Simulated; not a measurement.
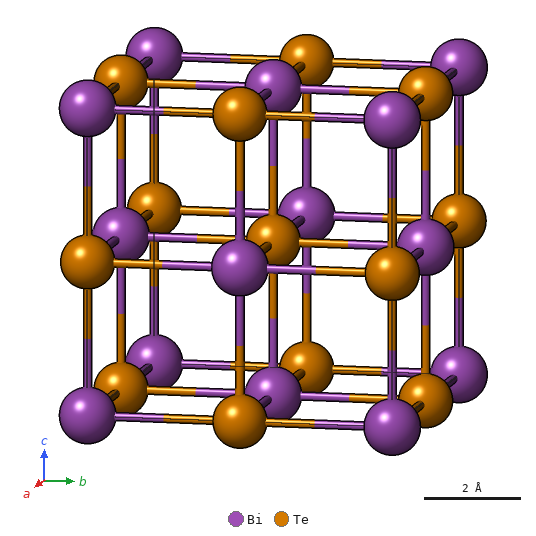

An orthographic ball-and-stick view of the structure, slightly off an axis. The wireframe shows the conventional unit cell. Cell: a = 6.50 Å, b = 6.50 Å, c = 6.50 Å, α = 90.00°, β = 90.00°, γ = 90.00°.

The cell started as a structure as deposited in the Crystallography Open Database. Earlier steps of the study may have refined or changed the cell and positions. The program was used for an electronic-structure calculation on it.

> In words:

Chemical formula BiTe. Space group: Fm-3m (No. 225). Lattice: face-centred cubic. Type of structure: rock salt (NaCl type). Counting shared atoms by their share gives 4 Bi, 4 Te, or 8 atoms. Bi is linked to six Te in an octahedral arrangement at about 3.3 Å. The Te atoms are each bonded to six Bi in an octahedral arrangement at about 3.3 Å. The bonds build a three-dimensional framework.

Level of theory: DFT PBE, scalar-relativistic, plane waves, PAW. Settings were a basis cut at 420 eV, k-points about 0.14 Å⁻¹ apart, Gaussian smearing of 0.1 eV, no spin polarisation.

> Predict the gap.

No gap: in this calculation bands cross the Fermi level.

> List the Bader charges.

Bi +0.42 e; Te -0.42 e.

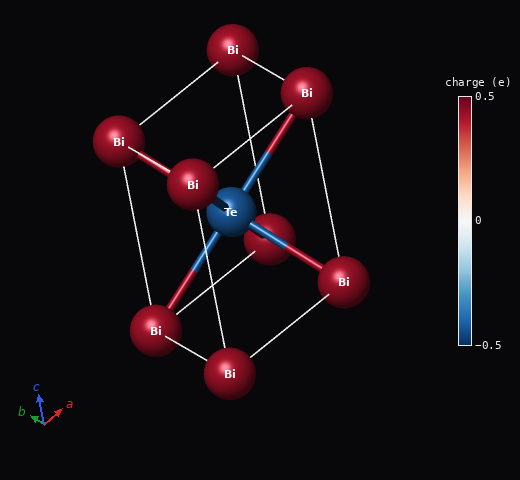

The atoms coloured by those charges. The run's cell of 2 atoms is drawn, so axes and origin can differ from the first picture.

> Can this geometry be taken as optimised?

Yes. All forces vanish to within 0.01 eV/Å. The pressure is 0.0 GPa, close to zero.

Run time: a run of the PBE single point behind this (2 atoms in its input) needed 16 s of wall time on one thread of Intel Xeon 6975P-C (Granite Rapids), with a peak memory of 0.49 GiB. Launch command: `dft run input.yaml --threads 1 --pin off --max-ram 2560MiB --backend cpu --events-out ev --progress --plain --runs-dir out`. The host was shared, and the program was a development build.
